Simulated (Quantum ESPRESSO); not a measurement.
System: rutile-type SnO₂, space group P4_2/mnm, 6 atoms in the cell. The cell is scaled at fixed shape and fractional positions. At 11.92 Å³/atom, a = 4.738 Å, c = 3.187 Å (tetragonal axes). Computed with Quantum ESPRESSO 7.5: LDA, GBRV 1.5 LDA, no spin polarisation, no spin-orbit coupling, 5×5×7 k mesh, 925 eV cutoff, Fermi-Dirac smearing of 0.05 eV.

At 11.92 Å³/atom the lowest conduction level lies 1.15 eV (Γ) above the valence top at Γ.

How does this level move from 11.21 Å³/atom to 12.64 Å³/atom?

Answer. Γ falls by 1.40 eV. A straight line against ln V has a slope of −11.7 eV at Γ.

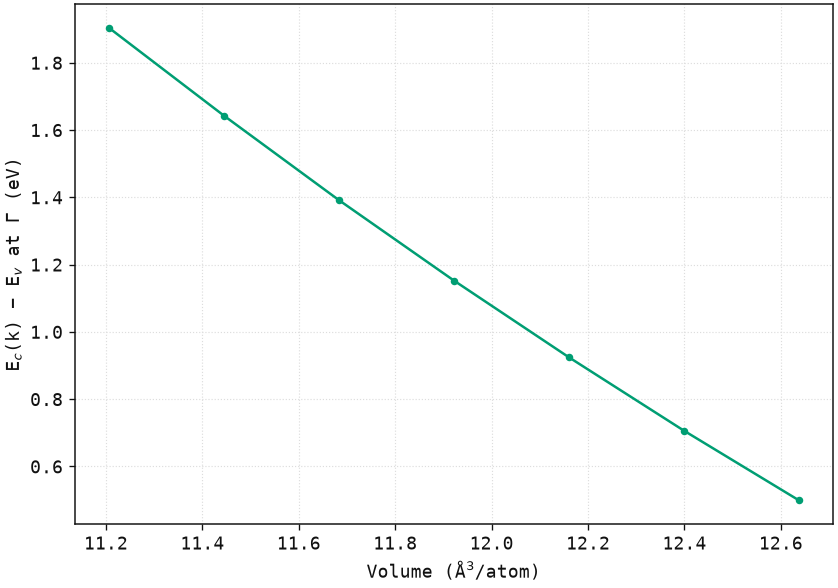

Lowest conduction level at Γ, counted from the valence-band top at Γ.

```csv
volume,Γ (eV),pressure (GPa)
11.21 Å³/atom,1.90,15.4
11.45 Å³/atom,1.64,9.6
11.68 Å³/atom,1.39,4.5
11.92 Å³/atom,1.15,−0.1
12.16 Å³/atom,0.92,−4.2
12.40 Å³/atom,0.71,−7.8
12.64 Å³/atom,0.50,−11.0
```

LDA, GGA and most meta-GGA functionals understate gaps.

Time and hardware: 7 timed runs behind this (LDA single point; inputs of 6 atoms) took 41 to 47 s of wall time each (median 42 s), on 2 MPI ranks of Arm Neoverse V1. Launch command: `OMP_NUM_THREADS=1 mpirun -n 2 pw.x -nk 2 -in pw.in > pw.out`. The hosts were shared with other jobs, which can slow a run.
